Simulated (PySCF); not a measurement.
Mo: band-structure run (part 1 of 2)

System: Mo (1 atom in the cell).
Method: Kohn-Sham DFT of a periodic cell in Gaussian orbitals, r2SCAN, DZVP-MOLOPT-SR/GTH-PBE, no spin polarisation (PySCF 2.14.0).

The structure derives from a Materials Project entry. It belongs to a series of runs on one base structure; here: functional = r2SCAN.

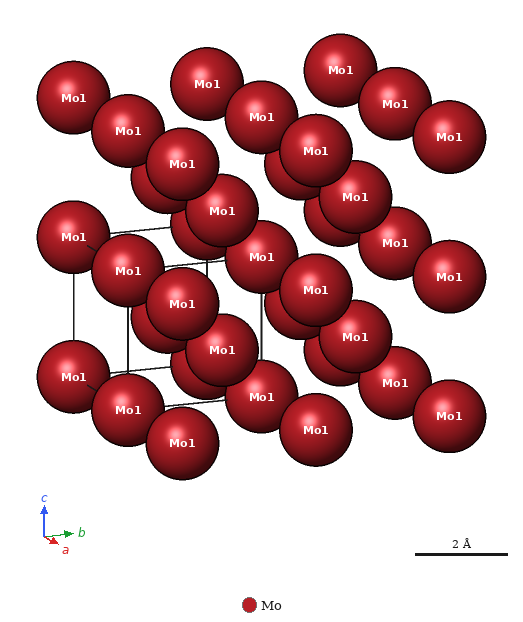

**Figure 1.** The structure (spheres-only view of the cell 2 times as large as that of the calculation, set on its symmetry axes, repeated 2 × 2 × 2, seen slightly off an axis; atoms are numbered from 1 in the order of the input). An atom can appear more than once, as a periodic image.

**The input**
```python
import json
import numpy as np
from pyscf.pbc import gto, scf, dft, df
from pyscf.pbc.tools import pyscf_ase
import spglib
from ase import Atoms
from ase.io import read

conv = read('Mo.cif')
a, x, z = spglib.find_primitive((conv.cell[:], conv.get_scaled_positions(), conv.numbers), symprec=1e-4)
atoms = Atoms(z, cell=a, scaled_positions=x, pbc=True)
cell = pyscf_ase.cell_from_ase(atoms)
cell.basis = 'DZVP-MOLOPT-SR-GTH-q14'
cell.pseudo = 'GTH-PBE-q14'
cell.ke_cutoff = 76  # hartree
cell.exp_to_discard = 0.02
cell.precision = 1e-08
cell.space_group_symmetry = True
cell.symmorphic = False
cell.max_memory = 5880  # MB
cell.verbose = 4
cell.build()

res = {}
kpts = cell.make_kpts([4, 4, 4], space_group_symmetry=True, time_reversal_symmetry=True)
cell.space_group_symmetry = False  # the mesh holds the operations; no search on the supercells of the integral code
mf = dft.KRKS(cell, kpts, xc='r2scan')
mf = mf.multigrid_numint()
mf = mf.smearing(sigma=0.00183747, method='fermi')  # hartree
mf.conv_tol = 1e-07
mf.max_cycle = 60

atoms.calc = pyscf_ase.PySCF(method=mf)
print('ASE energy = %.8f eV' % atoms.get_potential_energy())
mf = atoms.calc.method_scan
res.update(converged=bool(mf.converged), e_tot=mf.e_tot, nelec=cell.nelectron, nao=cell.nao, mesh=list(map(int, cell.mesh)), a=cell.lattice_vectors().tolist(), coords=cell.atom_coords().tolist(),
           mo_energy=[np.real(x).tolist() for x in mf.mo_energy], mo_occ=[np.real(x).tolist() for x in mf.mo_occ])
res.update(e_free=mf.e_free, e_zero=mf.e_zero)
res.update(kpts=kpts.kpts_scaled_ibz.tolist(), weights=kpts.weights_ibz.tolist())
res['parts'] = {k: float(np.real(v)) for k, v in mf.scf_summary.items() if np.isscalar(v)}
json.dump(res, open('results.json', 'w'))
if not mf.converged:
    raise SystemExit('SCF not converged')

print('levels (eV)')
for i, kp in enumerate(res['kpts'][:40]):
    print('k %7.4f %7.4f %7.4f  ' % tuple(kp), ' '.join('%.3f' % (x * 27.211386) for x in res['mo_energy'][i][:12]))

mf = mf.to_khf()  # unfold to the whole mesh
kpts = mf.kpts
# Mulliken populations
dm, s = np.asarray(mf.make_rdm1()), np.asarray(mf.get_ovlp())
sites = cell.aoslice_by_atom()[:, 2:]
tot = np.einsum('kij,kji->i', dm, s).real / len(kpts)
res['mulliken'] = [cell.atom_charge(i) - tot[a0:a1].sum() for i, (a0, a1) in enumerate(sites)]
print('Mulliken charges', np.round(res['mulliken'], 5))

path = pyscf_ase.bandpath(cell, npoints=40)
scaled = path.kpts
e_kn = mf.get_bands(cell.get_abs_kpts(scaled))[0]
res.update(band_k=np.asarray(scaled).tolist(), bands=np.asarray(e_kn).real.tolist())
for kp, e in zip(scaled, np.asarray(e_kn).real):
    print('k %7.4f %7.4f %7.4f  ' % tuple(kp), ' '.join('%8.3f' % (x * 27.211386) for x in e[:13]))
res['done'] = True
json.dump(res, open('results.json', 'w'))
```

**File Mo.cif**
```
data_Mo
_cell_length_a 3.16761794
_cell_length_b 3.16761794
_cell_length_c 3.16761794
_cell_angle_alpha 90.00000000
_cell_angle_beta 90.00000000
_cell_angle_gamma 90.00000000
_space_group_name_H-M_alt 'Im-3m'
_space_group_name_Hall '-I 4 2 3'
_space_group_IT_number 229
loop_
_space_group_symop_operation_xyz
'x,y,z'
'-x,-y,-z'
'-y,x,z'
'y,-x,-z'
'-x,-y,z'
'x,y,-z'
'y,-x,z'
'-y,x,-z'
'x,-y,-z'
'-x,y,z'
'-y,-x,-z'
'y,x,z'
'-x,y,-z'
'x,-y,z'
'y,x,-z'
'-y,-x,z'
'z,x,y'
'-z,-x,-y'
'z,-y,x'
'-z,y,-x'
'z,-x,-y'
'-z,x,y'
'z,y,-x'
'-z,-y,x'
'-z,x,-y'
'z,-x,y'
'-z,-y,-x'
'z,y,x'
'-z,-x,y'
'z,x,-y'
'-z,y,x'
'z,-y,-x'
'y,z,x'
'-y,-z,-x'
'x,z,-y'
'-x,-z,y'
'-y,z,-x'
'y,-z,x'
'-x,z,y'
'x,-z,-y'
'-y,-z,x'
'y,z,-x'
'-x,-z,-y'
'x,z,y'
'y,-z,-x'
'-y,z,x'
'x,-z,y'
'-x,z,-y'
'x+1/2,y+1/2,z+1/2'
'-x+1/2,-y+1/2,-z+1/2'
'-y+1/2,x+1/2,z+1/2'
'y+1/2,-x+1/2,-z+1/2'
'-x+1/2,-y+1/2,z+1/2'
'x+1/2,y+1/2,-z+1/2'
'y+1/2,-x+1/2,z+1/2'
'-y+1/2,x+1/2,-z+1/2'
'x+1/2,-y+1/2,-z+1/2'
'-x+1/2,y+1/2,z+1/2'
'-y+1/2,-x+1/2,-z+1/2'
'y+1/2,x+1/2,z+1/2'
'-x+1/2,y+1/2,-z+1/2'
'x+1/2,-y+1/2,z+1/2'
'y+1/2,x+1/2,-z+1/2'
'-y+1/2,-x+1/2,z+1/2'
'z+1/2,x+1/2,y+1/2'
'-z+1/2,-x+1/2,-y+1/2'
'z+1/2,-y+1/2,x+1/2'
'-z+1/2,y+1/2,-x+1/2'
'z+1/2,-x+1/2,-y+1/2'
'-z+1/2,x+1/2,y+1/2'
'z+1/2,y+1/2,-x+1/2'
'-z+1/2,-y+1/2,x+1/2'
'-z+1/2,x+1/2,-y+1/2'
'z+1/2,-x+1/2,y+1/2'
'-z+1/2,-y+1/2,-x+1/2'
'z+1/2,y+1/2,x+1/2'
'-z+1/2,-x+1/2,y+1/2'
'z+1/2,x+1/2,-y+1/2'
'-z+1/2,y+1/2,x+1/2'
'z+1/2,-y+1/2,-x+1/2'
'y+1/2,z+1/2,x+1/2'
'-y+1/2,-z+1/2,-x+1/2'
'x+1/2,z+1/2,-y+1/2'
'-x+1/2,-z+1/2,y+1/2'
'-y+1/2,z+1/2,-x+1/2'
'y+1/2,-z+1/2,x+1/2'
'-x+1/2,z+1/2,y+1/2'
'x+1/2,-z+1/2,-y+1/2'
'-y+1/2,-z+1/2,x+1/2'
'y+1/2,z+1/2,-x+1/2'
'-x+1/2,-z+1/2,-y+1/2'
'x+1/2,z+1/2,y+1/2'
'y+1/2,-z+1/2,-x+1/2'
'-y+1/2,z+1/2,x+1/2'
'x+1/2,-z+1/2,y+1/2'
'-x+1/2,z+1/2,-y+1/2'
loop_
_atom_site_label
_atom_site_type_symbol
_atom_site_symmetry_multiplicity
_atom_site_Wyckoff_symbol
_atom_site_fract_x
_atom_site_fract_y
_atom_site_fract_z
_atom_site_occupancy
Mo1 Mo 2 a 0.0000000000 0.0000000000 0.0000000000 1
```

Launched with:
```bash
OMP_NUM_THREADS=4 python -u run.py > log
```

**Log**
```
Discarded 0 diffused primitive functions, 0 contracted functions

PySCF version 2.14.0

[INPUT] verbose = 4
[INPUT] num. atoms = 1
[INPUT] num. electrons = 14
[INPUT] charge = 0
[INPUT] spin (= nelec alpha-beta = 2S) = 0
[INPUT] symmetry False subgroup None
[INPUT] Mole.unit = angstrom
[INPUT] Symbol           X                Y                Z      unit          X                Y                Z       unit  Magmom
[INPUT]  1 Mo     0.000000000000   0.000000000000   0.000000000000 AA    0.000000000000   0.000000000000   0.000000000000 Bohr   0.0

nuclear repulsion = -59.5805256287884
number of shells = 4
number of NR pGTOs = 112
number of NR cGTOs = 26
basis = DZVP-MOLOPT-SR-GTH-q14
ecp = {}
lattice vectors  a1 [-2.992965187, 2.992965187, 2.992965187]
                 a2 [2.992965187, -2.992965187, 2.992965187]
                 a3 [2.992965187, 2.992965187, -2.992965187]
dimension = 3
low_dim_ft_type = None
Cell volume = 107.242
exp_to_discard = 0.02
rcut = 35.275174837634495 (nimgs = [9 9 9])
precision = 1e-08
pseudo = GTH-PBE-q14
ke_cutoff = 76
    = [23 23 23] mesh (12167 PWs)
[Cell] Point group symbol:  m-3m
time reversal: False
k-points in IBZ                         weights
  0:  0.000000,  0.000000,  0.000000    1/64
  1:  0.500000,  0.500000, -0.000000    6/64
  2:  0.500000,  0.500000,  0.500000    1/64
  3:  0.750000,  0.250000, -0.000000    12/64
  4:  0.750000,  0.500000,  0.500000    12/64
  5:  0.750000,  0.750000,  0.250000    6/64
  6:  0.750000,  0.750000,  0.500000    24/64
  7:  0.750000,  0.750000,  0.750000    2/64
Create scanner for <class 'pyscf.pbc.scf.smearing.SmearingKsymAdaptedKRKS'>
Set new lattice vectors
[[-1.58380897  1.58380897  1.58380897]
 [ 1.58380897 -1.58380897  1.58380897]
 [ 1.58380897  1.58380897 -1.58380897]]
New geometry
   1 Mo     0.000000000000   0.000000000000   0.000000000000 AA    0.000000000000   0.000000000000   0.000000000000 Bohr
Discarded 0 diffused primitive functions, 0 contracted functions
time reversal: False
k-points in IBZ                         weights
  0:  0.000000,  0.000000,  0.000000    1/64
  1:  0.000000, -0.000000,  0.250000    1/64
  2:  0.000000, -0.000000,  0.500000    1/64
  3: -0.000000,  0.000000,  0.750000    1/64
  4:  0.000000,  0.250000, -0.000000    1/64
  5:  0.000000,  0.250000,  0.250000    1/64
  6: -0.000000,  0.250000,  0.500000    1/64
  7:  0.000000,  0.250000,  0.750000    1/64
  8:  0.000000,  0.500000, -0.000000    1/64
  9: -0.000000,  0.500000,  0.250000    1/64
 10:  0.000000,  0.500000,  0.500000    1/64
 11:  0.000000,  0.500000,  0.750000    1/64
 12: -0.000000,  0.750000,  0.000000    1/64
 13:  0.000000,  0.750000,  0.250000    1/64
 14:  0.000000,  0.750000,  0.500000    1/64
 15: -0.000000,  0.750000,  0.750000    1/64
 16:  0.250000, -0.000000,  0.000000    1/64
 17:  0.250000,  0.000000,  0.250000    1/64
 18:  0.250000,  0.000000,  0.500000    1/64
 19:  0.250000, -0.000000,  0.750000    1/64
 20:  0.250000,  0.250000, -0.000000    1/64
 21:  0.250000,  0.250000,  0.250000    1/64
 22:  0.250000,  0.250000,  0.500000    1/64
 23:  0.250000,  0.250000,  0.750000    1/64
 24:  0.250000,  0.500000, -0.000000    1/64
 25:  0.250000,  0.500000,  0.250000    1/64
 26:  0.250000,  0.500000,  0.500000    1/64
 27:  0.250000,  0.500000,  0.750000    1/64
 28:  0.250000,  0.750000,  0.000000    1/64
 29:  0.250000,  0.750000,  0.250000    1/64
 30:  0.250000,  0.750000,  0.500000    1/64
 31:  0.250000,  0.750000,  0.750000    1/64
 32:  0.500000, -0.000000,  0.000000    1/64
 33:  0.500000, -0.000000,  0.250000    1/64
 34:  0.500000,  0.000000,  0.500000    1/64
 35:  0.500000,  0.000000,  0.750000    1/64
 36:  0.500000,  0.250000, -0.000000    1/64
 37:  0.500000,  0.250000,  0.250000    1/64
 38:  0.500000,  0.250000,  0.500000    1/64
 39:  0.500000,  0.250000,  0.750000    1/64
 40:  0.500000,  0.500000, -0.000000    1/64
 41:  0.500000,  0.500000,  0.250000    1/64
 42:  0.500000,  0.500000,  0.500000    1/64
 43:  0.500000,  0.500000,  0.750000    1/64
 44:  0.500000,  0.750000,  0.000000    1/64
 45:  0.500000,  0.750000,  0.250000    1/64
 46:  0.500000,  0.750000,  0.500000    1/64
 47:  0.500000,  0.750000,  0.750000    1/64
 48:  0.750000, -0.000000,  0.000000    1/64
 49:  0.750000, -0.000000,  0.250000    1/64
 50:  0.750000,  0.000000,  0.500000    1/64
 51:  0.750000,  0.000000,  0.750000    1/64
 52:  0.750000,  0.250000, -0.000000    1/64
 53:  0.750000,  0.250000,  0.250000    1/64
 54:  0.750000,  0.250000,  0.500000    1/64
 55:  0.750000,  0.250000,  0.750000    1/64
 56:  0.750000,  0.500000, -0.000000    1/64
 57:  0.750000,  0.500000,  0.250000    1/64
 58:  0.750000,  0.500000,  0.500000    1/64
 59:  0.750000,  0.500000,  0.750000    1/64
 60:  0.750000,  0.750000,  0.000000    1/64
 61:  0.750000,  0.750000,  0.250000    1/64
 62:  0.750000,  0.750000,  0.500000    1/64
 63:  0.750000,  0.750000,  0.750000    1/64
time reversal: False
k-points in IBZ                         weights
  0:  0.000000,  0.000000,  0.000000    1/64
  1:  0.000000, -0.000000,  0.250000    1/64
  2:  0.000000, -0.000000,  0.500000    1/64
  3: -0.000000,  0.000000,  0.750000    1/64
  4:  0.000000,  0.250000, -0.000000    1/64
  5:  0.000000,  0.250000,  0.250000    1/64
  6: -0.000000,  0.250000,  0.500000    1/64
  7: -0.000000,  0.250000,  0.750000    1/64
  8:  0.000000,  0.500000, -0.000000    1/64
  9: -0.000000,  0.500000,  0.250000    1/64
 10:  0.000000,  0.500000,  0.500000    1/64
 11:  0.000000,  0.500000,  0.750000    1/64
 12: -0.000000,  0.750000,  0.000000    1/64
 13:  0.000000,  0.750000,  0.250000    1/64
 14:  0.000000,  0.750000,  0.500000    1/64
 15: -0.000000,  0.750000,  0.750000    1/64
 16:  0.250000, -0.000000,  0.000000    1/64
 17:  0.250000,  0.000000,  0.250000    1/64
 18:  0.250000,  0.000000,  0.500000    1/64
 19:  0.250000, -0.000000,  0.750000    1/64
 20:  0.250000,  0.250000, -0.000000    1/64
 21:  0.250000,  0.250000,  0.250000    1/64
 22:  0.250000,  0.250000,  0.500000    1/64
 23:  0.250000,  0.250000,  0.750000    1/64
 24:  0.250000,  0.500000, -0.000000    1/64
 25:  0.250000,  0.500000,  0.250000    1/64
 26:  0.250000,  0.500000,  0.500000    1/64
 27:  0.250000,  0.500000,  0.750000    1/64
 28:  0.250000,  0.750000,  0.000000    1/64
 29:  0.250000,  0.750000,  0.250000    1/64
 30:  0.250000,  0.750000,  0.500000    1/64
 31:  0.250000,  0.750000,  0.750000    1/64
 32:  0.500000, -0.000000,  0.000000    1/64
 33:  0.500000, -0.000000,  0.250000    1/64
 34:  0.500000,  0.000000,  0.500000    1/64
 35:  0.500000,  0.000000,  0.750000    1/64
 36:  0.500000,  0.250000,  0.000000    1/64
 37:  0.500000,  0.250000,  0.250000    1/64
 38:  0.500000,  0.250000,  0.500000    1/64
 39:  0.500000,  0.250000,  0.750000    1/64
 40:  0.500000,  0.500000, -0.000000    1/64
 41:  0.500000,  0.500000,  0.250000    1/64
 42:  0.500000,  0.500000,  0.500000    1/64
 43:  0.500000,  0.500000,  0.750000    1/64
 44:  0.500000,  0.750000,  0.000000    1/64
 45:  0.500000,  0.750000,  0.250000    1/64
 46:  0.500000,  0.750000,  0.500000    1/64
 47:  0.500000,  0.750000,  0.750000    1/64
 48:  0.750000, -0.000000,  0.000000    1/64
 49:  0.750000, -0.000000,  0.250000    1/64
 50:  0.750000,  0.000000,  0.500000    1/64
 51:  0.750000,  0.000000,  0.750000    1/64
 52:  0.750000,  0.250000, -0.000000    1/64
 53:  0.750000,  0.250000,  0.250000    1/64
 54:  0.750000,  0.250000,  0.500000    1/64
 55:  0.750000,  0.250000,  0.750000    1/64
 56:  0.750000,  0.500000, -0.000000    1/64
 57:  0.750000,  0.500000,  0.250000    1/64
 58:  0.750000,  0.500000,  0.500000    1/64
 59:  0.750000,  0.500000,  0.750000    1/64
 60:  0.750000,  0.750000,  0.000000    1/64
 61:  0.750000,  0.750000,  0.250000    1/64
 62:  0.750000,  0.750000,  0.500000    1/64
 63:  0.750000,  0.750000,  0.750000    1/64

******** <class 'pyscf.scf.hf.SmearingKsymAdaptedKRKS_Scanner'> ********
method = SmearingKsymAdaptedKRKS_Scanner
initial guess = minao
damping factor = 0
level_shift factor = 0
DIIS = <class 'pyscf.scf.diis.CDIIS'>
diis_start_cycle = 1
diis_space = 8
diis_damp = 0
SCF conv_tol = 1e-07
SCF conv_tol_grad = None
SCF max_cycles = 60
direct_scf = True
direct_scf_tol = 1e-13
```
